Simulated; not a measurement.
System: SiO₂, space group P4_32_12 (No. 96).

Structure:
```yaml
crystal:
  lattice:
    - [4.97559, 0.00000, 0.00000]
    - [0.00000, 4.97559, 0.00000]
    - [0.00000, 0.00000, 6.90089]
  atoms:
    - { symbol: Si, position: [0.80325, 0.80325, 0.50000] }
    - { symbol: Si, position: [0.69675, 0.30325, 0.25000] }
    - { symbol: Si, position: [0.30325, 0.69675, 0.75000] }
    - { symbol: Si, position: [0.19675, 0.19675, 0.00000] }
    - { symbol: O, position: [0.76176, 0.11039, 0.43204] }
    - { symbol: O, position: [0.88961, 0.23824, 0.06796] }
    - { symbol: O, position: [0.11039, 0.76176, 0.56796] }
    - { symbol: O, position: [0.26176, 0.38961, 0.81796] }
    - { symbol: O, position: [0.23824, 0.88961, 0.93204] }
    - { symbol: O, position: [0.73824, 0.61039, 0.31796] }
    - { symbol: O, position: [0.38961, 0.26176, 0.18204] }
    - { symbol: O, position: [0.61039, 0.73824, 0.68204] }
```

How it was computed, with an electronic-structure code: Born effective charges by linear response at the zone centre, in units of the proton charge, Cartesian axes of the given cell; all-electron DFT with PAW datasets made for the crystal, no spin polarisation. Level: PBE.

k mesh 6×6×4; occupations fixed; potentials all electron PAW datasets made for the crystal; wave cutoff 630 eV; density cutoff 3150 eV.

Describe the result: the mean Born effective charge of each atom. The cases: Si 1; Si 2; Si 3; Si 4; O 1; O 2; O 3; O 4; O 5; O 6; O 7; O 8.

Si 1, Si 2, Si 3 and Si 4 share the largest size, 3.34 e, and the charges add up to 0.00 e. O 1, O 2, O 3, O 4, O 5, O 6, O 7 and O 8 are equally anisotropic; for O 1: its diagonal components run from −2.33 to −1.04 e. The Born charge xx, in e, is 3.362 for Si 1, 3.362 for Si 2, 3.362 for Si 3, 3.362 for Si 4, −1.038 for O 1, −2.325 for O 2, −2.325 for O 3, −1.038 for O 4, −1.038 for O 5, −1.038 for O 6, −2.325 for O 7 and −2.325 for O 8. The Born charge zz, in e, is 3.301 for Si 1, 3.301 for Si 2, 3.301 for Si 3, 3.301 for Si 4, −1.651 for O 1, −1.651 for O 2, −1.651 for O 3, −1.651 for O 4, −1.651 for O 5, −1.651 for O 6, −1.651 for O 7 and −1.651 for O 8.

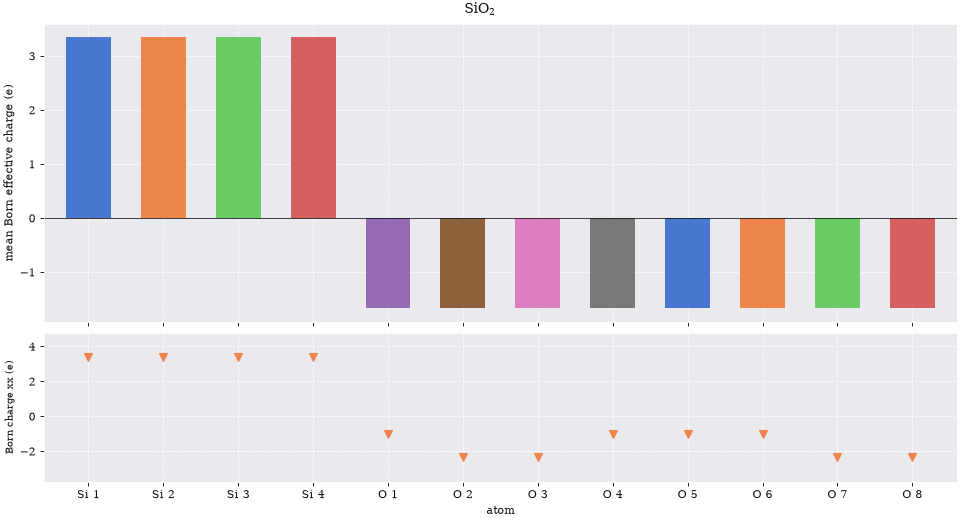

The run behind this (12 atoms in its input) took 19 min of wall time on 8 threads of AMD EPYC (Zen 3), with a peak memory of 15 GiB. The command was `dft run input.yaml --threads 8 --pin off --max-ram 24576MiB --backend cpu --events-out ev --progress --plain --runs-dir out`. The host was shared with other jobs. The program was a development build.
